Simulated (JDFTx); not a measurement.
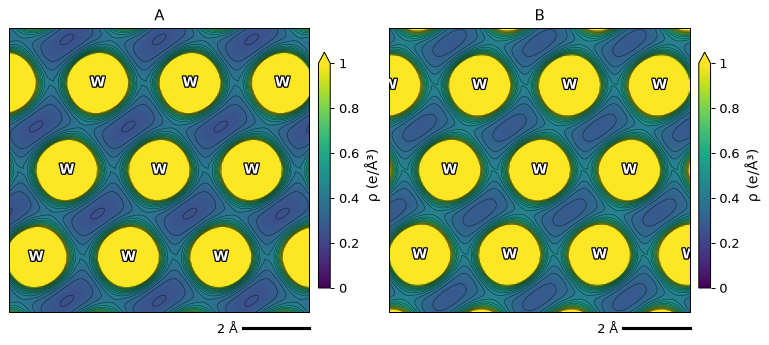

W. The valence electron density of two cells that differ in size, on the (11̄0) plane of each (indices in the axes of the calculation cell), at one length scale and on one colour scale: A has 16.5 Å³ an atom and B 15.2.

Space group Im-3m.

These are results of Kohn-Sham DFT of a periodic cell, LDA, PseudoDojo-SR-LDA-0.4.1-standard (JDFTx), not measurements.

Q: What does the compression do to the bonding and the properties?

A: From the larger cell to the smaller, the shortest W–W contact goes from 2.78 to 2.70 Å, and the density at its midpoint from 0.41 to 0.45 e/Å³; the pressure goes from −20 to 3.0 GPa.

Of two timed runs behind this (LDA equation of state), the shorter took 15 s of wall time and the longer 16 s, on one thread of Intel Xeon 6975P-C (Granite Rapids). The hosts were shared with other jobs.
